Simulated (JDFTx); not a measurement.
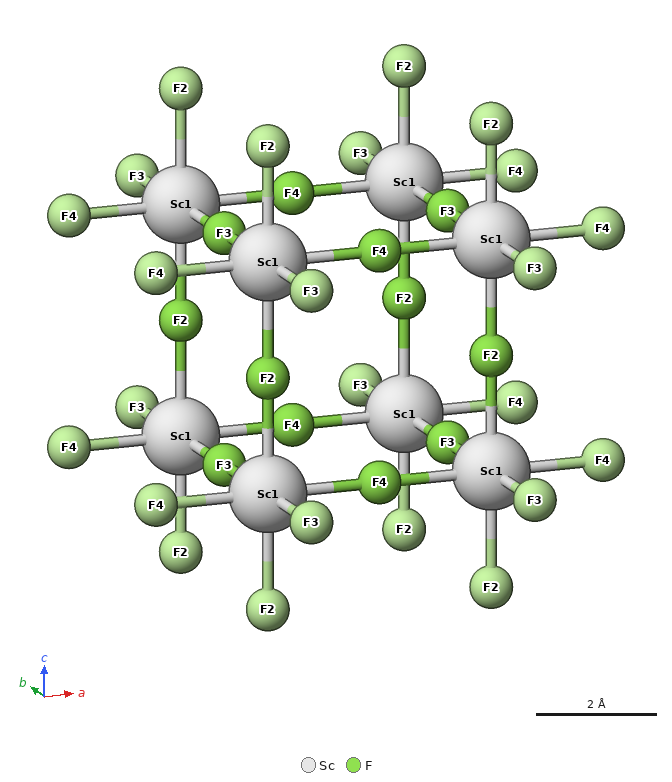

Fig. 1: The structure as given in the input (ball-and-stick view of the cell of the calculation, seen slightly off an axis; neighbours outside the cell are drawn fainter; atoms are numbered from 1 in the order of the input). Near neighbours in the crystal (not all of them lie inside the picture): Sc has 6 F at 2.01 Å; F has 2 Sc at 2.01 Å.

# Run report: ScF3, wannier calculation

The run: wannier calculation of ScF3 (Pm-3m, 4 atoms in the cell). Method and program: Kohn-Sham DFT of a periodic cell, PBE, PseudoDojo-SR-PBE-0.5-standard, no spin polarisation (JDFTx 1.7.0 (patched build)).

The structure derives from an entry of the Crystallography Open Database.

**What the program printed**
```
*************** JDFTx 1.7.0 (patched build) ***************

Input parsed successfully to the following command list (including defaults):
[... the input with its defaults ...]

---------- Setting up symmetries ----------

Found 48 point-group symmetries of the bravais lattice
Found 48 space-group symmetries with basis
Applied RMS atom displacement 0 bohrs to make symmetries exact.

---------- Initializing the Grid ----------
R =
[      7.58243            0            0  ]
[            0      7.58243            0  ]
[            0            0      7.58243  ]
unit cell volume = 435.939
G =
[    0.82865          0          0  ]
[          0    0.82865          0  ]
[          0          0    0.82865  ]
Minimum fftbox size, Smin = [  64  64  64  ]
Chosen fftbox size, S = [  64  64  64  ]

---------- Initializing tighter grid for wavefunction operations ----------
R =
[      7.58243            0            0  ]
[            0      7.58243            0  ]
[            0            0      7.58243  ]
unit cell volume = 435.939
G =
[    0.82865          0          0  ]
[          0    0.82865          0  ]
[          0          0    0.82865  ]
Minimum fftbox size, Smin = [  48  48  48  ]
Chosen fftbox size, S = [  48  48  48  ]

---------- Exchange Correlation functional ----------
Initalized PBE GGA exchange.
Initalized PBE GGA correlation.

---------- Setting up pseudopotentials ----------
Width of ionic core gaussian charges (only for fluid interactions / plotting) set to 0

Reading pseudopotential file 'pseudo/Sc.upf':
  'Sc' pseudopotential, 'PBE' functional
  Generated using ONCVPSP code by D. R. Hamann
  11 valence electrons, 4 orbitals, 6 projectors, 1001 radial grid points, with lMax = 2
    3S    l: 0   occupation:  2.0   eigenvalue: -2.022648
    3P    l: 1   occupation:  6.0   eigenvalue: -1.235680
    3D    l: 2   occupation:  1.0   eigenvalue: -0.118824
    4S    l: 0   occupation:  2.0   eigenvalue: -0.153727
  Core radius for overlap checks: 1.60 bohrs.

Reading pseudopotential file 'pseudo/F.upf':
  'F' pseudopotential, 'PBE' functional
  Generated using ONCVPSP code by D. R. Hamann
  7 valence electrons, 2 orbitals, 5 projectors, 832 radial grid points, with lMax = 2
    2S    l: 0   occupation:  2.0   eigenvalue: -1.098789
    2P    l: 1   occupation:  5.0   eigenvalue: -0.408344
  Core radius for overlap checks: 1.56 bohrs.

Initialized 2 species with 4 total atoms.

Folded 1 k-points by 5x5x5 to 125 k-points.

---------- Setting up k-points, bands, fillings ----------
Reduced to 10 k-points under symmetry.
Computing the number of bands and number of electrons
Reading initial fillings from 'run.fillings'.
nElectrons:  32.000000   nBands: 23   nStates: 10

----- Setting up reduced wavefunction bases (one per k-point) -----
average nbasis = 5666.808 , ideal nbasis = 5667.525

---------- Setting up ewald sum ----------
Optimum gaussian width for ewald sums = 2.400906 bohr.
Real space sum over 1331 unit cells with max indices [  5  5  5  ]
Reciprocal space sum over 2197 terms with max indices [  6  6  6  ]

---------- Allocating electronic variables ----------
Reading eigenvalues from 'run.eigenvals'.
Initializing wave functions:  reading from 'run.wfns'

----- Initializing Supercell corresponding to k-point mesh -----
Lattice vector linear combinations in supercell:
[   5   0   0  ]
[   0   5   0  ]
[   0   0   5  ]
Supercell lattice vectors:
[  37.9122  0  0  ]
[  0  37.9122  0  ]
[  0  0  37.9122  ]

---------- Initializing Wannier Function solver ----------

---------- Initializing supercell grid for Wannier functions ----------
R =
[      37.9122            0            0  ]
[            0      37.9122            0  ]
[            0            0      37.9122  ]
unit cell volume = 54492.3
G =
[    0.16573          0          0  ]
[          0    0.16573          0  ]
[          0          0    0.16573  ]
Minimum fftbox size, Smin = [  112  112  112  ]
Chosen fftbox size, S = [  112  112  112  ]
Constructing Wigner-Seitz cell: 6 faces (6 quadrilaterals, 0 hexagons)
nbasis = 6859 for k = [   0.000   0.000   0.000  ]
nbasis = 708351 for k = [   0.000   0.000   0.000  ]

WannierMinimize: Iter:   0  Omega:  5.378004540280376e+02  |grad|_K:  2.983e+01
WannierMinimize: Iter:   1  Omega:  3.830008813449489e+02  |grad|_K:  2.158e+01  alpha:  2.830e-01  linmin: -2.155e-01
WannierMinimize: Iter:   2  Omega:  3.125939888291292e+02  |grad|_K:  1.933e+01  alpha:  1.000e+00  linmin: -2.402e-02
WannierMinimize: Iter:   3  Omega:  2.639492714346005e+02  |grad|_K:  1.608e+01  alpha:  1.000e+00  linmin: -1.670e-01
WannierMinimize: Iter:   4  Omega:  2.309987959708862e+02  |grad|_K:  1.433e+01  alpha:  1.000e+00  linmin: -1.233e-02
WannierMinimize: Iter:   5  Omega:  2.072557801718893e+02  |grad|_K:  1.203e+01  alpha:  1.000e+00  linmin: -3.641e-01
WannierMinimize: Iter:   6  Omega:  1.828234769967933e+02  |grad|_K:  1.416e+01  alpha:  1.000e+00  linmin:  1.098e-01
WannierMinimize: Iter:   7  Omega:  1.607495371258490e+02  |grad|_K:  1.257e+01  alpha:  1.000e+00  linmin: -3.229e-01
WannierMinimize: Iter:   8  Omega:  1.454519321692101e+02  |grad|_K:  1.712e+01  alpha:  1.000e+00  linmin:  3.038e-01
WannierMinimize: Iter:   9  Omega:  1.249224450564782e+02  |grad|_K:  9.901e+00  alpha:  1.000e+00  linmin:  1.162e-02
[... 424 further cycles ...]
WannierMinimize: Iter: 434  Omega:  2.549831604522025e+01  |grad|_K:  5.073e-03  alpha:  1.000e+00  linmin: -1.526e-01
WannierMinimize: Iter: 435  Omega:  2.549830760102676e+01  |grad|_K:  9.585e-03  alpha:  1.000e+00  linmin: -9.737e-04
WannierMinimize: Iter: 436  Omega:  2.549830098658517e+01  |grad|_K:  7.004e-03  alpha:  1.000e+00  linmin:  5.381e-03
WannierMinimize: Iter: 437  Omega:  2.549829691476647e+01  |grad|_K:  4.378e-03  alpha:  1.000e+00  linmin: -5.060e-01
WannierMinimize: Iter: 438  Omega:  2.549829231358054e+01  |grad|_K:  4.357e-03  alpha:  1.000e+00  linmin: -5.577e-02
WannierMinimize: Iter: 439  Omega:  2.549829024197436e+01  |grad|_K:  5.360e-03  alpha:  1.000e+00  linmin: -1.629e-02
WannierMinimize: Iter: 440  Omega:  2.549828816114405e+01  |grad|_K:  3.489e-03  alpha:  1.000e+00  linmin: -1.536e-01
WannierMinimize: Iter: 441  Omega:  2.549828602500989e+01  |grad|_K:  2.913e-03  alpha:  1.000e+00  linmin: -3.992e-02
WannierMinimize: Iter: 442  Omega:  2.549828511991717e+01  |grad|_K:  3.450e-03  alpha:  1.000e+00  linmin:  9.865e-03
WannierMinimize: Iter: 443  Omega:  2.549828425779631e+01  |grad|_K:  2.581e-03  alpha:  1.000e+00  linmin: -3.438e-01
WannierMinimize: Converged (|Delta Omega|<1.000000e-06 for 2 iters).

Optimum spread:
	Omega:  2.549828425779631e+01
	OmegaI: 2.190834553112303e+01

Centers in cartesian coords:
	[ 0.344975 0.206125 3.78072 ] spread: 2.11142 bohr^2
	[ -0.0481859 3.15101 0.257356 ] spread: 2.13784 bohr^2
	[ 3.14643 0.254712 -0.0330437 ] spread: 2.13762 bohr^2
	[ -0.0405554 -0.239892 -3.13637 ] spread: 2.14085 bohr^2
	[ -0.0506554 4.4376 0.24958 ] spread: 2.13849 bohr^2
	[ 3.78861 -0.299391 -0.266391 ] spread: 2.11204 bohr^2
	[ -0.263235 0.304089 3.77702 ] spread: 2.11125 bohr^2
	[ -0.25233 3.7864 -0.312375 ] spread: 2.1115 bohr^2
	[ 3.79616 -0.211268 0.341445 ] spread: 2.11159 bohr^2
	[ -0.0411846 -0.270332 3.16103 ] spread: 2.13597 bohr^2
	[ 0.351179 3.78979 -0.194542 ] spread: 2.11158 bohr^2
	[ 4.4336 0.255953 -0.0419773 ] spread: 2.13812 bohr^2
Dumping 'wannier.mlwfH' ... done. Relative discarded imaginary part: 2.128306e-06
Done!
```

This output came from the following input.

**The input**
```
lattice \
    7.5824315888     0.0000000000     0.0000000000 \
    0.0000000000     7.5824315888     0.0000000000 \
    0.0000000000     0.0000000000     7.5824315888
coords-type Cartesian
ion Sc     0.0000000000     0.0000000000     0.0000000000 1
ion F      0.0000000000     0.0000000000     3.7912157944 1
ion F      0.0000000000     3.7912157944     0.0000000000 1
ion F      3.7912157944     0.0000000000     0.0000000000 1

ion-species pseudo/Sc.upf
ion-species pseudo/F.upf
elec-cutoff 42 336
elec-ex-corr gga-PBE
kpoint-folding 5 5 5
elec-smearing Fermi 0.0018374661
elec-n-bands 23
forces-output-coords Cartesian

wannier-initial-state run.$VAR
wannier-dump-name wannier.$VAR
wannier localizationMeasure RealSpace bStart 4 saveWfnsRealSpace no
wannier-minimize nIterations 1000 energyDiffThreshold 1e-6
wannier-center Gaussian 0.0828 0.0227 0.5553 1.2
wannier-center Gaussian 0.0680 0.5782 0.0630 1.2
wannier-center Gaussian 0.6000 0.0612 0.0391 1.2
wannier-center Gaussian 0.0556 -0.0225 0.4378 1.2
wannier-center Gaussian 0.0637 0.4205 -0.0396 1.2
wannier-center Gaussian 0.5733 -0.0749 -0.0474 1.2
wannier-center Gaussian -0.0887 0.0528 0.4314 1.2
wannier-center Gaussian -0.0589 0.5397 -0.0647 1.2
wannier-center Gaussian 0.4383 0.0827 -0.1046 1.2
wannier-center Gaussian -0.0543 -0.0525 0.6091 1.2
wannier-center Gaussian -0.0899 0.4156 0.0708 1.2
wannier-center Gaussian 0.3946 -0.0286 0.0368 1.2
```

Run as:
```bash
wannier -c 1 -i wannier.in -o wannier.out
```

**Summary**

| quantity | value |
| --- | --- |
| outcome | converged |
| space group (tolerance 0.01 Å) | Pm-3m (221) |
| hardware | 1 thread of Arm Neoverse V2, 24 GiB of memory available, shared host |
| wall time | 12 min |
| peak memory | 0.48 GiB |

Points of doubt noted for this run: coarse mesh; may be a local minimum.
